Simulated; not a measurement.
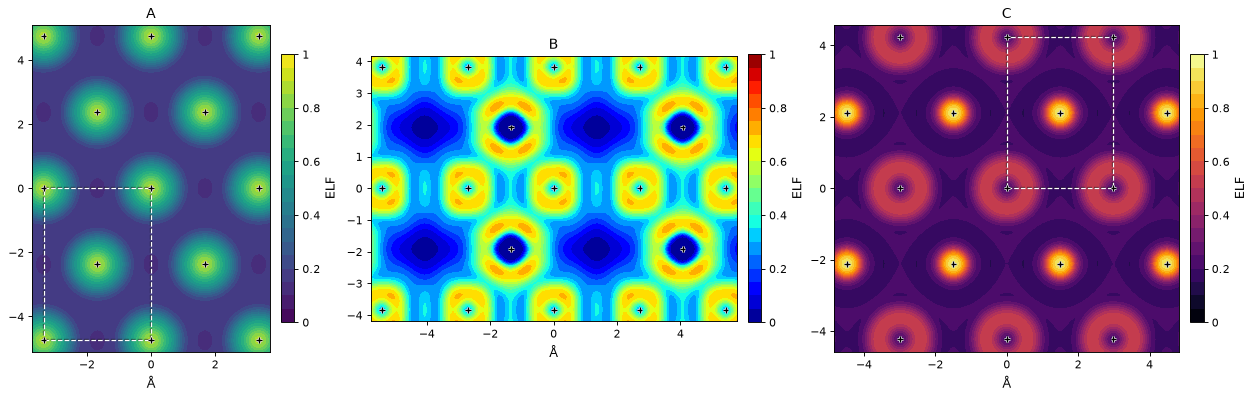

The ELF of 3 systems, each on a plane through atoms (crosses mark nuclei in the plane).

All numbers below come from Kohn-Sham DFT of a periodic cell, PBE, built-in PAW.

System 1: PIr$_{2}$, the (011) plane of the conventional cell. Space group Fm-3m; computed pressure about 31 GPa in this cell.

```
CELL_PARAMETERS angstrom
5.42201 0.00000 0.00000
0.00000 5.42201 0.00000
0.00000 0.00000 5.42201
ATOMIC_POSITIONS crystal
Ir 0.75000 0.25000 0.25000
Ir 0.25000 0.75000 0.25000
Ir 0.25000 0.25000 0.75000
Ir 0.75000 0.75000 0.75000
Ir 0.25000 0.25000 0.25000
Ir 0.75000 0.75000 0.25000
Ir 0.75000 0.25000 0.75000
Ir 0.25000 0.75000 0.75000
P 0.00000 0.00000 0.00000
P 0.50000 0.50000 0.00000
P 0.50000 0.00000 0.50000
P 0.00000 0.50000 0.50000
```

System 2: Ag, the (011) plane of the conventional cell. Space group Im-3m; a structure from a database of computed crystals, not necessarily the ambient phase; computed pressure about −4 GPa in this cell.

System 3: CuPd, the (101) plane of the conventional cell. Space group Pm-3m; computed pressure about 4 GPa in this cell.

```
Pd Cu
1.0
     2.98800    0.00000    0.00000
     0.00000    2.98800    0.00000
     0.00000    0.00000    2.98800
Pd Cu
1 1
Direct
  0.50000 0.50000 0.50000
  0.00000 0.00000 0.00000
```

Q: Match each panel to its system.

A: Panel A is system 2, Ag: the plane holds Ag. Ag–Ag (2.91 Å): the ELF is about 0.15 at the midpoint (no localised pair shows between them). Panel B is system 1, PIr$_{2}$: the plane holds Ir and P. P–Ir (2.35 Å): the ELF peaks at about 0.70 in the valence shell of P, 0.8 Å from its nucleus, and is about 0.45 at the midpoint. Panel C is system 3, CuPd: the plane holds Pd and Cu. Cu–Pd (2.59 Å): the ELF is about 0.20 at the midpoint; no shared electron pair shows on this line.

Timing: 3 timed runs behind this (PBE single point) took 0.51 to 4.2 s of wall time each, on 1 to 2 threads of Arm Neoverse V2 or Intel Xeon at 2.3 GHz. Launch command of the longest: `dft run input.yaml --threads 1 --pin off --max-ram 3584MiB --backend cpu --events-out ev --progress --plain --runs-dir out`. The hosts were shared, so the times are rough. The program was a development build.
